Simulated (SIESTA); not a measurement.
# GaP: 7 runs along one coordinate

System: GaP (F-43m, 2 atoms in the cell).
Method: Kohn-Sham DFT of a periodic cell, PBEsol, PseudoDojo 0.4 standard, converted to PSML, no spin polarisation (SIESTA 5.4.2).

The 7 runs differ only in the geometry, by an even scaling of the cell at fixed fractional positions. The structure derives from an entry of the Crystallography Open Database.

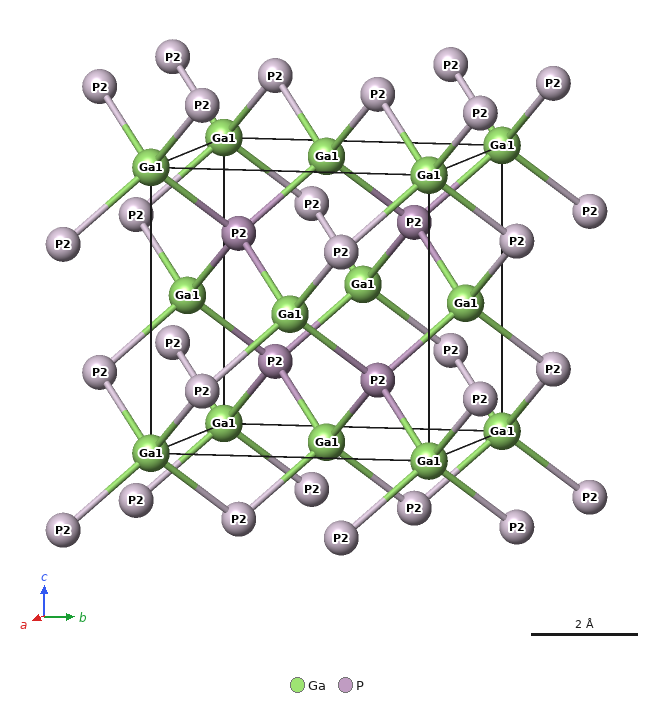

Figure 1. The structure of run 4 (ball-and-stick view of the cell 4 times as large as that of the calculation, set on its symmetry axes, seen slightly off an axis; neighbours outside the cell are drawn fainter; atoms are numbered from 1 in the order of the input). An atom can appear more than once, as a periodic image.

**Input of run 4**
```
SystemName                      GaP
SystemLabel                     GaP
NumberOfSpecies                 2
NumberOfAtoms                   2
%block ChemicalSpeciesLabel
  1  31 Ga
  2  15 P
%endblock ChemicalSpeciesLabel

LatticeConstant                 1.0 Ang
%block LatticeVectors
     0.0000000000     2.7252500000     2.7252500000
     2.7252500000     0.0000000000     2.7252500000
     2.7252500000     2.7252500000     0.0000000000
%endblock LatticeVectors
AtomicCoordinatesFormat         Fractional
%block AtomicCoordinatesAndAtomicSpecies
     0.0000000000     0.0000000000     0.0000000000  1  Ga
     0.7500000000     0.7500000000     0.7500000000  2  P
%endblock AtomicCoordinatesAndAtomicSpecies

%block kgrid.MonkhorstPack
    8   0   0  0.0
    0   8   0  0.0
    0   0   8  0.0
%endblock kgrid.MonkhorstPack
XC.Functional                   GGA
XC.Authors                      PBEsol
PAO.BasisSize                   DZP
PAO.EnergyShift                 0.003 Ry
Mesh.Cutoff                     800 Ry
OccupationFunction              FD
ElectronicTemperature           0.05 eV
MaxSCFIterations                120
SCF.MustConverge                false
SCF.Mixer.Method                Pulay
SCF.Mixer.Weight                0.25
SCF.Mixer.History               8
SCF.DM.Tolerance                5.0e-05
SCF.H.Tolerance                 1.0e-03 eV
WriteForces                     true
Charge.Mulliken                 end
Charge.Hirshfeld                end
Charge.Voronoi                  end
SaveRho                         true
SaveElectrostaticPotential      true
%block PAO.Basis
  Ga 4
  n=4 0 2
    6.562 0.000
  n=4 1 2
    9.354 0.000
  n=3 2 2
    3.582 0.000
  n=4 2 1
    9.354
%endblock PAO.Basis
```

Command:
```bash
siesta GaP.fdf > GaP.out 2>&1
```

Run 2 has the same physical settings and fractional positions; its lattice vectors (Å) are:
```
   0.000000    2.688418    2.688418
   2.688418    0.000000    2.688418
   2.688418    2.688418    0.000000
```

**Results, with one run withheld**

```tsv
run	volume per atom (Å³)	free energy per atom, from the lowest run given (meV)	pressure (GPa)	gap on the mesh (eV)
1	19.026	22.51	6.14	1.39
2	19.431	?	?	?
3	19.836	2.54	1.86	1.48
4	20.240	0.00	0.17	1.52
5	20.645	1.68	−1.48	1.55
6	21.050	7.58	−2.89	1.50
7	21.455	16.61	−4.22	1.42
```

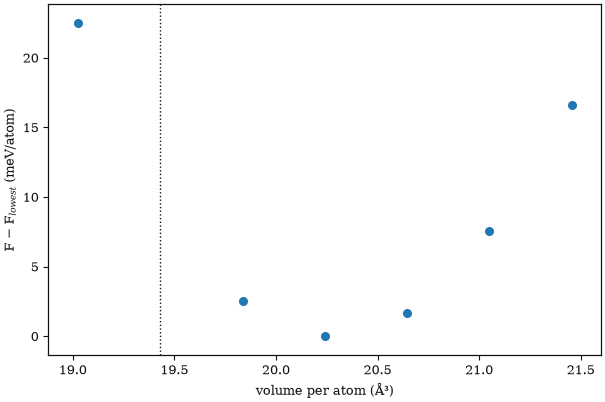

Figure 2. Free energy per atom of the runs given; the dotted line marks run 2.

What should run 2 give?

A cubic polynomial in V^(−2/3) (the Birch–Murnaghan form), fitted to the 6 runs given, misses them by at most 0.11 meV per atom. With x = V^(−2/3) − 0.13416 Å⁻², it reads F = 0.071675 − 485.12 x + 6.6676e+05 x² + 7.5486e+05 x³ (meV per atom). At run 2 it gives 9.84 meV per atom, and the run itself gives 9.79. The slope of the fit gives a pressure −dF/dV of 3.92 GPa there, and the run prints 3.95 GPa. The fit has its minimum at 20.268 Å³ per atom, where V d²F/dV² gives 84.9 GPa: the bulk modulus at this level, since symmetry fixes the shape and the positions. The gap on the mesh lies between 1.39 eV (run 1) and 1.55 eV (run 5); run 2 has 1.43 eV. These are gaps of this functional on this mesh, which can miss the band edges; they aren't the measured gap.

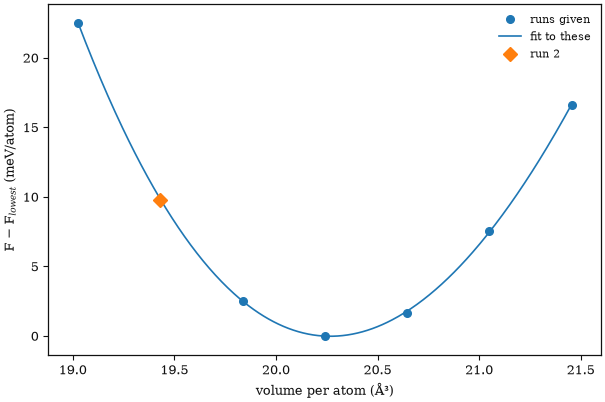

Figure 3. The fit and the withheld run.

**Some lines of the output (run 2)**
```
[...]
reinit: System Name: GaP
reinit: System Label: GaP
outcell: Cell volume (Ang**3)        :     38.8616
stepf: Fermi-Dirac step function
siesta: Etot    =     -2265.968073
siesta: FreeEng =     -2265.968073
        iscf     Eharris(eV)        E_KS(eV)     FreeEng(eV)     dDmax    Ef(eV) dHmax(eV)
siesta: E_KS(eV) =            -2266.3118
siesta: E_KS - E_eggbox =     -2266.3118
siesta: Etot    =     -2266.311808
siesta: FreeEng =     -2266.311808
siesta:         Fermi =      -4.670893
siesta: Cell volume =         38.861564 Ang**3
    Orbital volume contribution        =           2.582254 eV
```

Notes: Points of doubt noted for this run: mulliken charges of long orbitals. With a small basis of atomic orbitals these values can differ much from converged plane-wave results.

Run times: 7 timed runs behind this (PBEsol single point; inputs of 2 atoms) took 66 s to 1.9 min of wall time each (median 1.7 min), on one thread of Intel Xeon Platinum 8488C (Sapphire Rapids). Launch command of the longest: `siesta < GaP.fdf > GaP.out 2>&1`. The hosts were shared with other jobs, which can slow a run.
